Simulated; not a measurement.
# BiSb: what the electrons do

Space group R3m. The cell comes from a database of computed structures, not from a measurement.

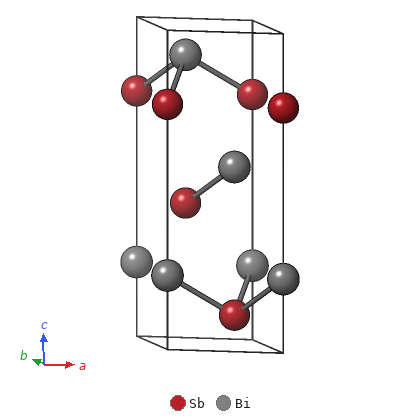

The conventional cell.

Input

```
crystal:
  lattice:
    - [-2.226295638, 3.8560571576, 0.0]
    - [-4.452591276, 0.0, 0.0]
    - [-2.226295638, 1.2853523859, 3.97514957]
  atoms:
    - { symbol: Sb, position: [0.23196884, 0.23196884, 0.30409348] }
    - { symbol: Bi, position: [0.76803251, 0.76803251, 0.69590247] }
basis:
  ecutwfc: 420
  fft_grid_basis: typed
kpoints:
  mp_grid: { grid: [9, 9, 10] }
hamiltonian:
  xc: pbe
  pseudopotentials: { kind: paw }
scf:
  occupations: { method: gaussian, width: 0.05 }
output:
  forces: true
  stress: true
  eigenvalues: true
  bader: true
  write_density: true
  volumetric_format: npy
  elf: true
```

Run with:

```sh
dft run input.yaml --threads 1 --pin off --max-ram 2560MiB --backend cpu --events-out ev --progress --plain --runs-dir out
```

The picture shows the conventional cell (a = 4.45 Å, b = 4.45 Å, c = 11.93 Å, α = 90.00°, β = 90.00°, γ = 120.00°).

All numbers below come from DFT PBE, scalar-relativistic, plane waves, PAW.

Core electrons are frozen (PAW), so the maps are meaningful between the atoms, not at the nuclei.

## 1. Bonding charge

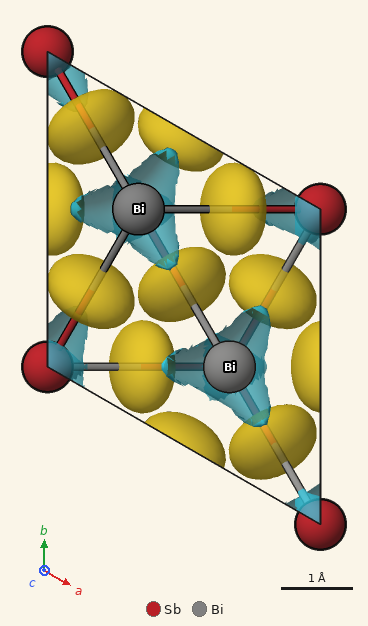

*Density of the crystal less the sum of free-atom densities: yellow surfaces at +0.03 and cyan ones at −0.03 e/Å³, in the conventional cell seen along the c axis (the regions close to the nuclei are left out). Cores are masked to 0.9 Å (Sb) and 0.9 Å (Bi).*

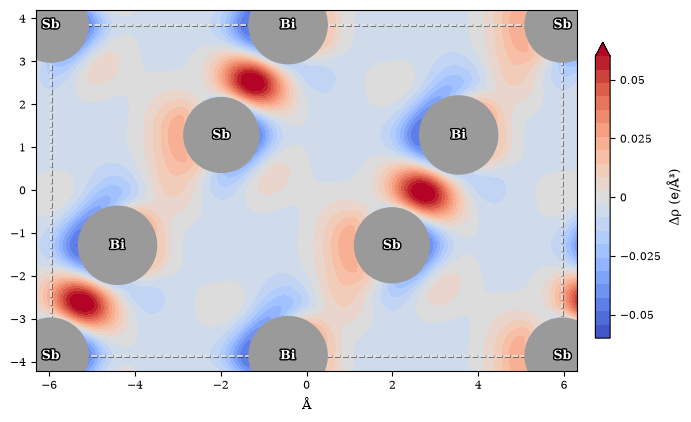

Second picture: a map on the (110) plane of the conventional cell, with grey discs over the atomic cores.

Where does charge go when the atoms form this crystal?

Answer. Bi–Sb (3.01 Å): Δρ is +0.07 e/Å³ at the midpoint. Over the whole cell, outside the masked cores, the largest gain, 0.07 e/Å³, lies 1.5 Å from a bismuth nucleus and 1.5 Å from an antimony one, and the largest loss lies at the edge of the masked core of Bi. In all about 0.15 e an atom is rearranged against the free atoms. Bader charges: Sb −0.22 and Bi +0.22 e.

## 2. States by energy

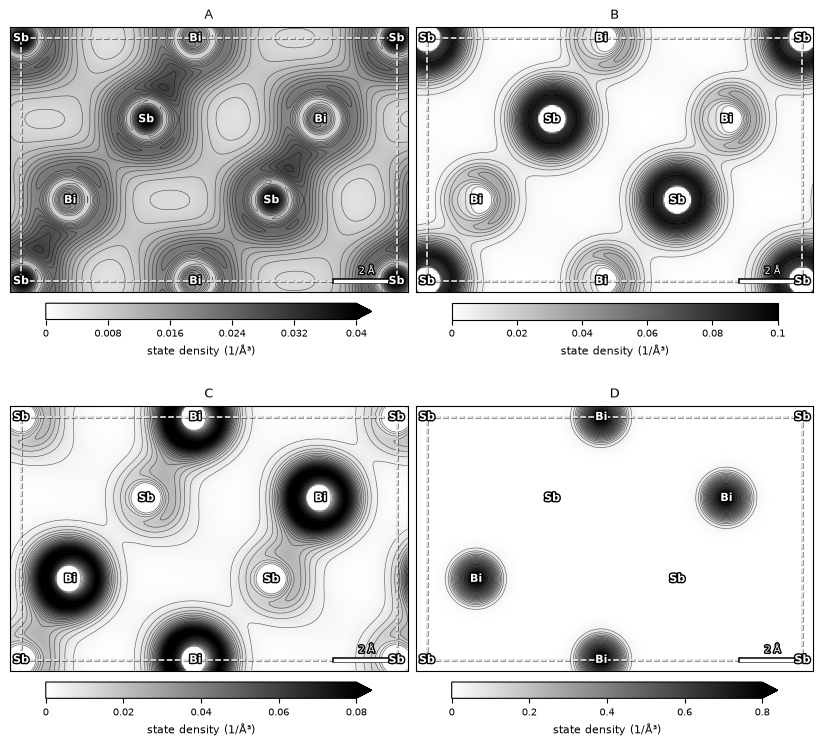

BiSb: densities of the states in four energy windows, on the (110) plane of the conventional cell.

Match the panels to the energy ranges (zero at the valence-band maximum): −22.87 to −22.77 eV, −12.6 to −10.7 eV, −9.2 to −6.1 eV and −4.7 to −3.1 eV.

Answer. Panel A: −4.7 to −3.1 eV, the lower third of the upper valence band, mainly Sb 5p (50 %) and Bi 6p (50 %).
Panel B: −9.2 to −6.1 eV, a separate group of bands, mainly Sb 5s (65 %), Bi 6s (15 %) and Bi 6p (15 %).
Panel C: −12.6 to −10.7 eV, a separate group of bands, mainly Bi 6s (70 %), Sb 5s (15 %) and Sb 5p (10 %).
Panel D: −22.87 to −22.77 eV, a separate group of bands (semicore or deep states), mainly Bi 5d (over 95 %).
The characters are Löwdin shares on a minimal set of atomic orbitals.

## 3. Change of volume

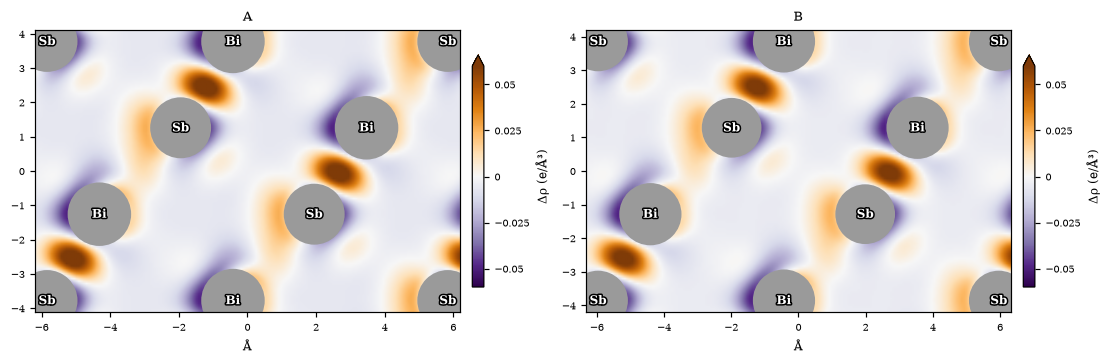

BiSb: deformation density on the (110) plane of the conventional cell at two volumes, with the same fractional coordinates and one colour scale. Grey discs cover the cores. Panel A has 94 % of the volume of panel B.

How do bonds, bonding charge and pressure respond to this change of volume?

Answer. From B to A, Bi–Sb goes from 3.01 to 2.94 Å, and Δρ at its midpoint from +0.068 to +0.071 e/Å³. The pressure is 0.8 GPa in B and 4.4 GPa in A. Bader charges in B: Sb −0.22 and Bi +0.22 e; in A: Sb −0.21 and Bi +0.21 e. The rearranged charge is 0.15 e an atom in B and 0.15 e in A. The scaled cell isn't relaxed: forces reach 0.5 eV/Å.

## 4. Putting it together

The two pressures give a mean stiffness −ΔP/Δln V of about 57 GPa over this range, with the atoms held at their fractional positions.

Timing: 3 timed runs behind this (inputs of 2 atoms) took 65 to 80 s of wall time each, on one thread of Arm Neoverse N1. The hosts were shared, and the program was a development build.
